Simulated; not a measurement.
Take the following structure.

```
Na H P O
1.0
     6.78858    0.00000    0.00000
    -0.00042    7.26910    0.00000
    -1.70394   -0.31781    7.66307
Na H P O
4 2 6 18
Direct
  0.58493 0.64294 0.84539
  0.41507 0.35706 0.15461
  0.08791 0.65350 0.85323
  0.91209 0.34650 0.14677
  0.79639 0.97967 0.82162
  0.20361 0.02033 0.17838
  0.09544 0.16153 0.77763
  0.90456 0.83847 0.22237
  0.53666 0.16977 0.77601
  0.46334 0.83023 0.22399
  0.76687 0.36223 0.55221
  0.23313 0.63777 0.44779
  0.12484 0.31072 0.91887
  0.87516 0.68928 0.08113
  0.58516 0.31521 0.91897
  0.41484 0.68479 0.08103
  0.63976 0.98035 0.82085
  0.36024 0.01965 0.17915
  0.00905 0.97840 0.81138
  0.99095 0.02160 0.18862
  0.30526 0.11566 0.71585
  0.69474 0.88434 0.28415
  0.96522 0.23142 0.59552
  0.03478 0.76858 0.40448
  0.58976 0.22734 0.59798
  0.41024 0.77266 0.40202
  0.79393 0.52799 0.67389
  0.20607 0.47201 0.32611
  0.28428 0.62261 0.64063
  0.71572 0.37739 0.35937
```

Interpret the file: composition, symmetry and coordination.

This is Na$_{2}$P$_{3}$HO$_{9}$. It is primitive triclinic, space group P-1 (No. 2). It has 30 atoms to the cell (4 Na, 6 P, 2 H, 18 O). The polyhedra are PO4 tetrahedra; they share corners. The coordination shell of Na holds six O in a distorted octahedral arrangement at 2.29 to 2.57 Å. The coordination shell of H holds one O at 1.06 Å. Around each P lie four O in a distorted tetrahedral arrangement at 1.49 to 1.66 Å. Counting atoms within bonding range gives coordination numbers of O 2 to 4 (mean 2.8). With all bonds counted the structure is a three-dimensional framework. Leaving out the bonds to Na, what remains is P3HO9 chains along [100].

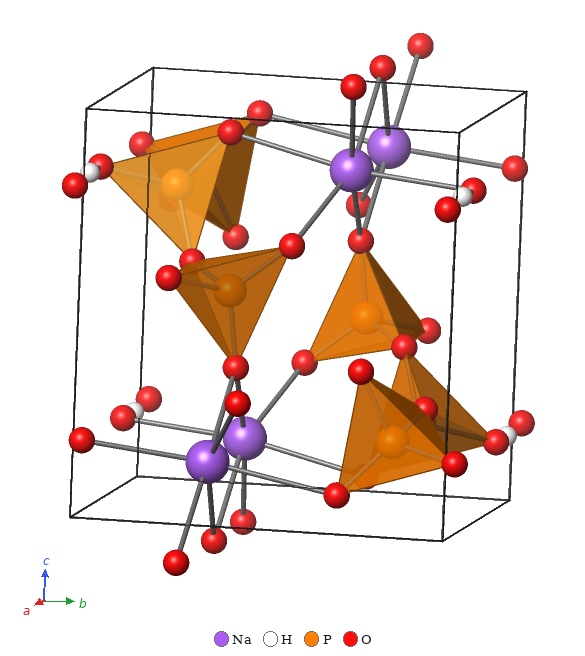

Structure drawing (polyhedral), viewed slightly off an axis. The lines enclose the conventional unit cell; boundary atoms appear with their images. Some neighbours outside the box are added. Colours: sodium purple, phosphorus orange, hydrogen white, oxygen red.

The initial geometry was a structure listed in the Materials Project. Earlier steps of the study may have refined or changed the cell and positions. An electronic-structure calculation with the program was run on it.

Cost: the run behind this (30 atoms in its input) took 38 s on one thread of Intel Xeon 6975P-C (Granite Rapids). Launch command: `dft run input.yaml --threads 1 --pin off --max-ram 2560MiB --backend cpu --events-out ev --progress --plain --runs-dir out`. The host was shared with other jobs. The program was a development build.
